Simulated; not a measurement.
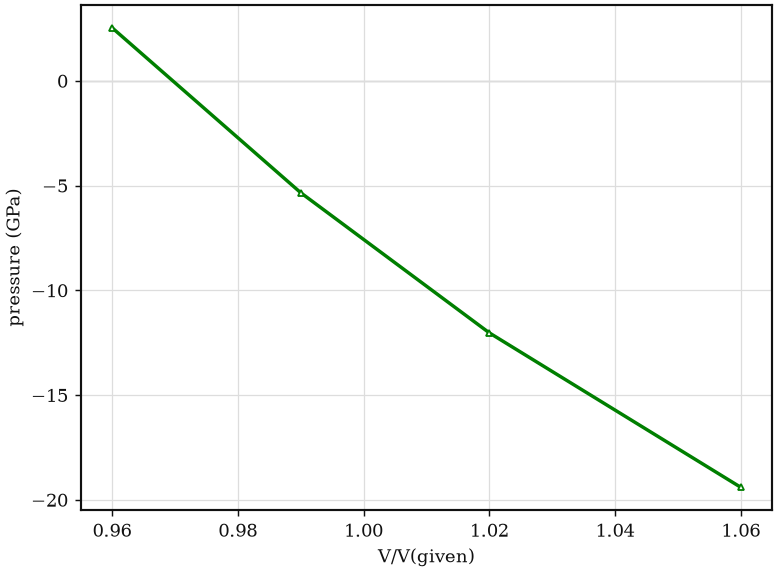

The plot gives the computed pressure against V/V(given).

How it was computed, with an electronic-structure code: periodic Kohn-Sham DFT of a crystal at fixed atoms, scaled to the stated factor times the given cell; pressure positive in compression. Level: LDA.

For which of these solids was it computed?
A. TiO₂, P4_2/mnm (No. 136), 10.4 Å³/atom
B. AgPt₃, Pm-3m (No. 221), 14.8 Å³/atom
C. LuPd₃, Pm-3m (No. 221), 16.4 Å³/atom

A, TiO₂: pressure from −19.4 GPa to 2.5 GPa. The others give: LuPd₃, pressure from −13.6 GPa to 0.0 GPa; AgPt₃, pressure from −7.3 GPa to 22.2 GPa.

For AgPt₃, limits of the calculation: PAW files made with PBE; field gradient without spin-orbit coupling on heavy atoms; no gap: field gradients move with the k mesh; no spin-orbit coupling on heavy atoms.

For LuPd₃, limits of the calculation: field gradient without spin-orbit coupling on heavy atoms; no gap: field gradients move with the k mesh; no spin-orbit coupling on heavy atoms.

For TiO₂, limits of the calculation: the atomic fractions, and in a volume scan the shape, are frozen while scaling, which makes layered, chain and framework solids too stiff.

Timing: 13 timed runs behind this (inputs of 4 to 6 atoms) needed 5.9 to 61 s of wall time each (median 19 s), on 1 to 2 threads of AMD EPYC 7R43 (Zen 3) or Arm Neoverse V2. The hosts were shared with other jobs. The program was a development build.
